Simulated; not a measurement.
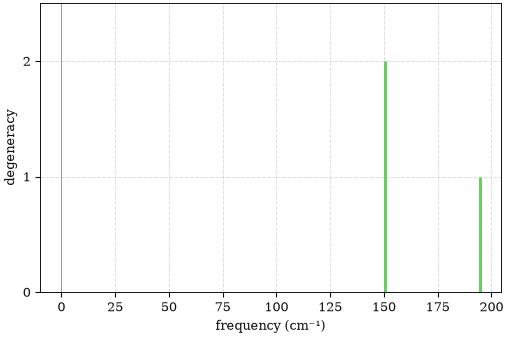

The picture above shows the zone-centre optical phonon frequencies (the three acoustic modes are left out).

Method: harmonic phonon frequencies at the zone centre with atoms at rest in the given cell, without the long-range term of polar modes, the three translations left out, imaginary frequencies are negative; plane waves with PAW datasets, Γ-centred k mesh. Level: PBEsol, no spin polarisation.

For which of these solids was it computed?
A. Li₃Au, Fm-3m (No. 225), 14.7 Å³/atom
B. ZnPt, P4/mmm (No. 123), 14.2 Å³/atom
C. Sn₂Pt, Fm-3m (No. 225), 22.0 Å³/atom

B, ZnPt: modes from 150.4 to 194.5 cm⁻¹. The others give: Li₃Au, modes from 182.5 to 383.3 cm⁻¹; Sn₂Pt, modes from 137.0 to 148.7 cm⁻¹.

For Li₃Au, limits of the calculation: metal sensitive to the k mesh.

For Sn₂Pt, limits of the calculation: metal sensitive to the k mesh.

For ZnPt, limits of the calculation: metal sensitive to the k mesh.

Run times: 3 timed runs behind this (PBEsol phonon) took 67 to 83 s of wall time each, on one thread of Arm Neoverse V1 or Arm Neoverse V2. The hosts were shared with other jobs. The program was a development build.
